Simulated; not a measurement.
## Geometry relaxation, with input and output: BN (part 1 of 2)

System: BN (slab, 36 atoms in the cell).
Method: DFT PBE+D3(BJ), scalar-relativistic, plane waves, PAW, no spin polarisation.

The structure derives from an entry of the Crystallography Open Database. The input holds or restrains some coordinates. It belongs to a series of runs on one base structure; here: clean slab, lower planes held.

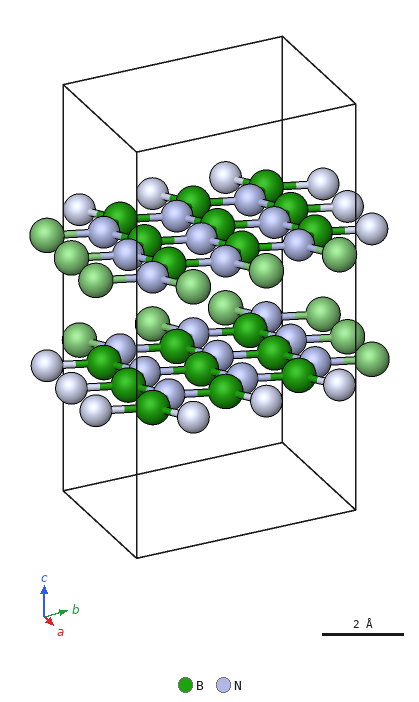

The input geometry (ball-and-stick view of the cell of the calculation, with the vacuum cut short, seen slightly off an axis; neighbours outside the cell are drawn fainter). An atom can appear more than once, as a periodic image. Near neighbours in the periodic cell (some may lie outside the picture): B has 3 N at 1.45 Å; N has 3 B at 1.45 Å.

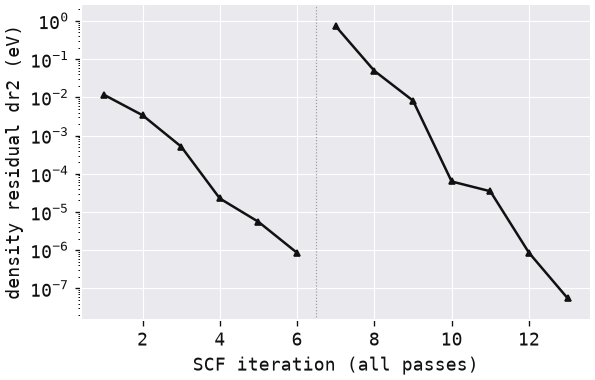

Convergence of the self-consistent field: density residual dr2 against the SCF iteration. The dotted lines part the SCF passes of the relaxation: geometry steps, rejected trials and re-solves on a re-selected basis. The passes take 6 and 7 iterations.

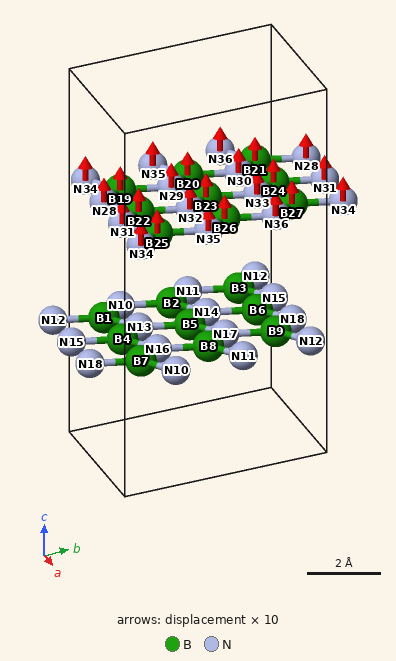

The starting structure with the displacements as red arrows, magnified 10 times (ball-and-stick view of the cell of the calculation, with the vacuum cut short, with bonded neighbours outside it, seen slightly off an axis). The largest moves, 0.070 Å, are those of 9 atoms (N28, N29, N30, N31 and others). By element the largest moves are N 0.070 Å, B 0.067 Å. The lattice vectors keep their values. Over 1 geometry step the energy falls by 2.4 meV per cell of the calculation. Largest force component: 0.031 eV/Å at the start, 0.017 eV/Å at the end. (Atoms are counted from 1 in the order of the input.)

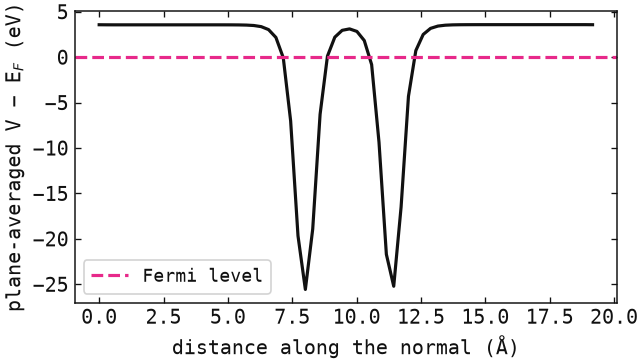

Plane average of the electrostatic potential energy of an electron across the cell, from the Fermi level. The vacuum level lies 3.57 eV above the Fermi level on the upper side and 3.55 eV on the lower.

The input that produced these results follows, with the program's output.

Input file
```yaml
crystal:
  lattice:
    - [7.5193143265, 0.0, 0.0]
    - [-3.7596571633, 6.5119172258, 0.0]
    - [0.0, 0.0, 19.3084245264]
  atoms:
    - { symbol: B, position: [0.2222222222, 0.1111111111, 0.4143269167] }
    - { symbol: B, position: [0.2222222222, 0.4444444444, 0.4143269167] }
    - { symbol: B, position: [0.2222222222, 0.7777777778, 0.4143269167] }
    - { symbol: B, position: [0.5555555556, 0.1111111111, 0.4143269167] }
    - { symbol: B, position: [0.5555555556, 0.4444444444, 0.4143269167] }
    - { symbol: B, position: [0.5555555556, 0.7777777778, 0.4143269167] }
    - { symbol: B, position: [0.8888888889, 0.1111111111, 0.4143269167] }
    - { symbol: B, position: [0.8888888889, 0.4444444444, 0.4143269167] }
    - { symbol: B, position: [0.8888888889, 0.7777777778, 0.4143269167] }
    - { symbol: "N", position: [0.1111111111, 0.2222222222, 0.4143269167] }
    - { symbol: "N", position: [0.1111111111, 0.5555555556, 0.4143269167] }
    - { symbol: "N", position: [0.1111111111, 0.8888888889, 0.4143269167] }
    - { symbol: "N", position: [0.4444444444, 0.2222222222, 0.4143269167] }
    - { symbol: "N", position: [0.4444444444, 0.5555555556, 0.4143269167] }
    - { symbol: "N", position: [0.4444444444, 0.8888888889, 0.4143269167] }
    - { symbol: "N", position: [0.7777777778, 0.2222222222, 0.4143269167] }
    - { symbol: "N", position: [0.7777777778, 0.5555555556, 0.4143269167] }
    - { symbol: "N", position: [0.7777777778, 0.8888888889, 0.4143269167] }
    - { symbol: B, position: [0.1111111111, 0.2222222222, 0.5856730833] }
    - { symbol: B, position: [0.1111111111, 0.5555555556, 0.5856730833] }
    - { symbol: B, position: [0.1111111111, 0.8888888889, 0.5856730833] }
    - { symbol: B, position: [0.4444444444, 0.2222222222, 0.5856730833] }
    - { symbol: B, position: [0.4444444444, 0.5555555556, 0.5856730833] }
    - { symbol: B, position: [0.4444444444, 0.8888888889, 0.5856730833] }
    - { symbol: B, position: [0.7777777778, 0.2222222222, 0.5856730833] }
    - { symbol: B, position: [0.7777777778, 0.5555555556, 0.5856730833] }
    - { symbol: B, position: [0.7777777778, 0.8888888889, 0.5856730833] }
    - { symbol: "N", position: [0.2222222222, 0.1111111111, 0.5856730833] }
    - { symbol: "N", position: [0.2222222222, 0.4444444444, 0.5856730833] }
    - { symbol: "N", position: [0.2222222222, 0.7777777778, 0.5856730833] }
    - { symbol: "N", position: [0.5555555556, 0.1111111111, 0.5856730833] }
    - { symbol: "N", position: [0.5555555556, 0.4444444444, 0.5856730833] }
    - { symbol: "N", position: [0.5555555556, 0.7777777778, 0.5856730833] }
    - { symbol: "N", position: [0.8888888889, 0.1111111111, 0.5856730833] }
    - { symbol: "N", position: [0.8888888889, 0.4444444444, 0.5856730833] }
    - { symbol: "N", position: [0.8888888889, 0.7777777778, 0.5856730833] }
basis:
  ecutwfc: 420
kpoints:
  mp_grid: { grid: [3, 3, 1] }
hamiltonian:
  xc: pbe
  dispersion: d3bj
scf:
  occupations: { method: gaussian, width: 0.05 }
output:
  forces: true
  eigenvalues: true
relax:
  adjacent_minimum: "off"
  f_tol: 0.03
  max_steps: 70
  constraints:
    - { sites: [0, 1, 2, 3, 4, 5, 6, 7, 8, 9, 10, 11, 12, 13, 14, 15, 16, 17] }
efield:
  axis: 3
  dipole_correction: true
  ramp_width: 0.04
```

Launched with:
```bash
dft run input.yaml --threads 4 --pin off --max-ram 10240MiB --backend cpu --events-out ev --progress --plain --runs-dir out
```

The program's output
```
Engine: dft, x86_64-unknown-linux-gnu
Pseudopotentials: kind: paw
Pseudopotential: B, paw, valence charge 3, recommended cutoff 420 eV (normal), B.paw
Pseudopotential: N, paw, valence charge 5, recommended cutoff 420 eV (normal), N.paw
Functional definition: PBE
  parameter kappa = 0.804
  parameter beta = 0.06672455060314922
  exchange = pbe_x(kappa = kappa, mu = beta*pi^2/3)
  correlation = pbe_c(beta = beta)
Crystal: 36 atoms, lattice volume = 945.440 Å³
Basis set: ecut = 420 eV, 18545 PW (Γ), exchange–correlation on 108×108×270 points (8 copies of the dense FFT grid, shifted against one another)
Bands: 108, of which v1, the nominal top of the filled ones, is band 72 counted from 1 (71 counted from 0)
Symmetry: 54 space group operations
k-points: 3 of 9 (time reversal used)
Non-local potential: B, projectors of the file, l = 0: 2, l = 1: 2, l = 2: 1
Non-local potential: N, projectors of the file, l = 0: 2, l = 1: 2, l = 2: 1
PAW form: soft (Blöchl's): semilocal exchange-correlation on the pseudo side does not see the compensation charge
PAW one-centre angular grid: B, 110 points (default); XC on 64 Gauss nodes
PAW one-centre angular grid: N, 110 points (default); XC on 64 Gauss nodes
Initial density: superposition of atomic densities (neutral atoms: chi_scale 0, normalization atom), corrected by the library's trained network
Initial wavefunctions: pseudopotential atomic-orbital guess
Functional: x = pbe(κ = 0.804, μ = 0.2195149727645171), c = pbe(β = 0.06672455060314922)
SCF iter   1: F=—  HF=-9767.300642 eV  |F-HF|=—  |Δ(HF+E_count)|=         —  Δρ=1.52e-3  dr2=1.17e-2  ethr=1.77e-3  p=0.000 e·Å  D=8.87e-14 V/Å  ΔV_dip=-0.00 eV  dr2_dipole=2.08e-7  V_vac-E_F(+/−)=3.35/3.34 eV  ⟨swp⟩=13.3  Hψ=2439  notcnv=0  defer=32
efield: sawtooth ramp at fractional position 0.9800 (placed from the atoms, in the widest stretch of the axis that holds none; the zero of the levels goes with the place), width 0.0400; the density the first Hamiltonian is built on has a dipole p = 0.000 e·Å; the dipole correction subtracts the counter field D = 8.87e-14 V/Å, which shifts the + side's vacuum level by -0.00 eV against the − side's; the planar-averaged density in the ramp window peaks in size at 7.6e-5 e/Å³
preconditioner: auto → Resta (q_TF=auto, 1.994 Å⁻¹)  ε∞=2.0  [insulator: Δε(μ)=4.561 eV  Ē_g=14.422 eV  σ=0.050 eV  W_gap=1.00  n_scr=138 (ndim 8)  ℏωp=14.5 eV  f_vac=0.637  D(μ)=0.00/eV (n_scr^D=0)  ε∞_Penn≈2.0  vacuum switching on, ρ_ref=1.5e-2 e/Å³]
SCF iter   2: F=—  HF=-9767.305116 eV  |F-HF|=—  |Δ(HF+E_count)|=   4.47e-3  Δρ=8.29e-4  dr2=3.40e-3  ethr=8.10e-6  p=0.000 e·Å  D=7.01e-5 V/Å  ΔV_dip=-0.00 eV  dr2_dipole=1.61e-7  V_vac-E_F(+/−)=3.46/3.46 eV  ⟨swp⟩=2.0  Hψ=578  notcnv=0  defer=63
SCF iter   3: F=—  HF=-9767.308675 eV  |F-HF|=—  |Δ(HF+E_count)|=   3.56e-3  Δρ=2.45e-4  dr2=5.13e-4  ethr=2.36e-6  p=-0.001 e·Å  D=-1.23e-4 V/Å  ΔV_dip=0.00 eV  dr2_dipole=5.12e-7  V_vac-E_F(+/−)=3.59/3.58 eV  ⟨swp⟩=2.0  Hψ=462  notcnv=0  defer=63
SCF iter   4: F=—  HF=-9767.308548 eV  |F-HF|=—  |Δ(HF+E_count)|=   1.27e-4  Δρ=7.27e-5  dr2=2.25e-5  ethr=3.56e-7  p=0.000 e·Å  D=6.65e-6 V/Å  ΔV_dip=-0.00 eV  dr2_dipole=1.24e-9  V_vac-E_F(+/−)=3.57/3.57 eV  ⟨swp⟩=2.0  Hψ=499  notcnv=0  defer=78
iter 5 did not close the SCF: its close was put off for the readings that it lacked (scf_convergence_deferred on its scf_iter line)
SCF iter   5: F=-9767.308575 eV  HF=-9767.308573 eV  |F-HF|=1.95e-6  |Δ(HF+E_count)|=   2.50e-5  Δρ=2.97e-5  dr2=5.50e-6  ethr=1.56e-8  p=-0.000 e·Å  D=-5.21e-6 V/Å  ΔV_dip=0.00 eV  dr2_dipole=8.39e-10  V_vac-E_F(+/−)=3.58/3.58 eV  ⟨swp⟩=2.0  Hψ=451  notcnv=0  defer=78
SCF iter   6: F=-9767.308577 eV  HF=-9767.308577 eV  |F-HF|=3.23e-7  |Δ(HF+E_count)|=   3.39e-6  Δρ=9.66e-6  dr2=8.49e-7  ethr=3.82e-9  p=-0.000 e·Å  D=-6.57e-6 V/Å  ΔV_dip=0.00 eV  dr2_dipole=1.38e-9  V_vac-E_F(+/−)=3.58/3.58 eV  ⟨swp⟩=20.7  Hψ=2292  notcnv=0
SCF 1 converged in 6 iterations: F = -9767.308577 eV  dr2 = 8.49e-7
  greatest PAW one-centre occupation: 0.797 electrons in one spin orbital (limit 2), on the N atom at site 17 (counted from 0), in its partial waves of l = 0
relax step   1: F+E_penalty+E_count = -9767.30857689 eV  Δ(F+E_penalty+E_count) = +0.000e0 eV  max|allowed force component| = 3.093e-2 eV/Å  Δτ_max = 0.0000 Å  (6 SCF iters, dr2 threshold 2.25e-5 eV, accepted)
Initial density: handed on by an earlier stage of this run
Initial wavefunctions: those handed on with the density
iter 1 solved again at ethr=5.12e-4 eV; its pass at ethr=3.10e-3 eV (dr2=7.38e-1 eV) is discarded
SCF iter   1: F=—  HF=-9767.515190 eV  |F-HF|=—  |Δ(HF+E_count)|=         —  Δρ=8.44e-3  dr2=7.28e-1  ethr=5.12e-4  p=-0.000 e·Å  D=-6.57e-6 V/Å  ΔV_dip=0.00 eV  dr2_dipole=2.01e-2  V_vac-E_F(+/−)=3.55/3.55 eV  ⟨swp⟩=1.0  Hψ=1094  notcnv=0  defer=89
efield: sawtooth ramp at fractional position 0.9800 (handed on by an earlier solve), width 0.0400; the density the first Hamiltonian is built on has a dipole p = -0.000 e·Å; the dipole correction subtracts the counter field D = -6.57e-6 V/Å, which shifts the + side's vacuum level by +0.00 eV against the − side's; the planar-averaged density in the ramp window peaks in size at 4.2e-7 e/Å³
preconditioner: auto → Resta (q_TF=auto, 1.994 Å⁻¹)  ε∞=2.0  [insulator: Δε(μ)=4.595 eV  Ē_g=14.471 eV  σ=0.050 eV  W_gap=1.00  n_scr=138 (ndim 8)  ℏωp=14.5 eV  f_vac=0.632  D(μ)=0.00/eV (n_scr^D=0)  ε∞_Penn≈2.0  vacuum switching on, ρ_ref=1.5e-2 e/Å³]
SCF iter   2: F=—  HF=-9767.316884 eV  |F-HF|=—  |Δ(HF+E_count)|=   1.98e-1  Δρ=3.12e-3  dr2=4.93e-2  ethr=5.06e-4  p=-0.113 e·Å  D=-2.16e-2 V/Å  ΔV_dip=0.42 eV  dr2_dipole=1.93e-3  V_vac-E_F(+/−)=3.84/3.42 eV  ⟨swp⟩=3.3  Hψ=545  notcnv=0  defer=88
SCF iter   3: F=—  HF=-9767.311411 eV  |F-HF|=—  |Δ(HF+E_count)|=   5.47e-3  Δρ=1.18e-3  dr2=8.19e-3  ethr=3.43e-5  p=-0.057 e·Å  D=-1.09e-2 V/Å  ΔV_dip=0.21 eV  dr2_dipole=6.58e-4  V_vac-E_F(+/−)=3.70/3.49 eV  ⟨swp⟩=2.7  Hψ=362  notcnv=0  defer=88
SCF iter   4: F=—  HF=-9767.311099 eV  |F-HF|=—  |Δ(HF+E_count)|=   3.13e-4  Δρ=1.07e-4  dr2=6.27e-5  ethr=5.69e-6  p=-0.007 e·Å  D=-1.32e-3 V/Å  ΔV_dip=0.03 eV  dr2_dipole=1.75e-7  V_vac-E_F(+/−)=3.57/3.55 eV  ⟨swp⟩=2.3  Hψ=416  notcnv=0  defer=88
SCF iter   5: F=—  HF=-9767.310979 eV  |F-HF|=—  |Δ(HF+E_count)|=   1.19e-4  Δρ=6.45e-5  dr2=3.48e-5  ethr=4.36e-8  p=-0.006 e·Å  D=-1.07e-3 V/Å  ΔV_dip=0.02 eV  dr2_dipole=6.39e-8  V_vac-E_F(+/−)=3.57/3.55 eV  ⟨swp⟩=2.0  Hψ=481  notcnv=0  defer=88
SCF iter   6: F=—  HF=-9767.310971 eV  |F-HF|=—  |Δ(HF+E_count)|=   8.07e-6  Δρ=9.61e-6  dr2=8.55e-7  ethr=2.41e-8  p=-0.006 e·Å  D=-1.11e-3 V/Å  ΔV_dip=0.02 eV  dr2_dipole=2.38e-8  V_vac-E_F(+/−)=3.57/3.55 eV  ⟨swp⟩=2.0  Hψ=452  notcnv=0  defer=88
SCF iter   7: F=-9767.310971 eV  HF=-9767.310971 eV  |F-HF|=1.14e-8  |Δ(HF+E_count)|=   1.57e-7  Δρ=2.30e-6  dr2=5.52e-8  ethr=6.94e-11  p=-0.006 e·Å  D=-1.07e-3 V/Å  ΔV_dip=0.02 eV  dr2_dipole=1.74e-9  V_vac-E_F(+/−)=3.57/3.55 eV  ⟨swp⟩=17.0  Hψ=2173  notcnv=0
SCF 2 converged in 7 iterations: F = -9767.310971 eV  dr2 = 5.52e-8
relax step   2: F+E_penalty+E_count = -9767.31097143 eV  Δ(F+E_penalty+E_count) = -2.395e-3 eV  max|allowed force component| = 1.661e-2 eV/Å  Δτ_max = 0.0697 Å  (7 SCF iters, accepted)
SCF converged after 7 iterations
Free energy (F): -9767.310971 eV
Harris-Foulkes:  -9767.310971 eV  (|F-HF|=1.14e-8)
Internal energy: -9767.310971 eV  (E = F + TS)
E sigma→0 (E₀):  -9767.310971 eV
Fermi energy:    0.079346 eV
Dipole field:    D = -0.001046 V/Å  (p = -0.005466 e·Å, saw-weighted, corrected)
Work function:   Φ+ = 3.5708 eV   Φ− = 3.5505 eV
Levels:          The Fermi level and band energies are counted from a zero that moves with the ramp; work functions are not
--- Per-component energies (eV) ---
  E_band       = -1342.502904
  E_kinetic    = 3297.355656
  E_local      = -64548.383077  (includes V_loc(G=0)·N_el)
  E_nonlocal   = 1040.183589
  E_hartree    = 30668.105868
  E_xc         = -1658.284525
  E_vxc        = -2057.074990  (∫ρ·V_xc dr)
  E_paw        = -3722.413253  (= ΣΔE_a)
  E_vpaw       = -410.815581  (= ΣTr[D̂ρ^β])
  E_aug_tail   = 0.001812  (compensation charges beyond the density's cutoff)
  E_efield     = 0.000003  (sawtooth field / dipole correction)
  E_vefield    = 0.005186  (∫n·V_field dr)
  E_ewald      = 25159.906114
  E_disp       = -3.783158  (pairwise vdW)
  E_smearing   = -0.000000  (= −TS)
  E_closure    = -0.000000  (closes the sum)
  Σ components = -9767.310971   (vs F -9767.310971, Δ=0.00e0)
```

A run of the PBE+D3(BJ) relaxation behind this (36 atoms in its input) took 16 s (wall time) on 4 threads of Arm Neoverse V2, with a peak memory of 1.6 GiB. The host was shared with other jobs. The program was a development build.
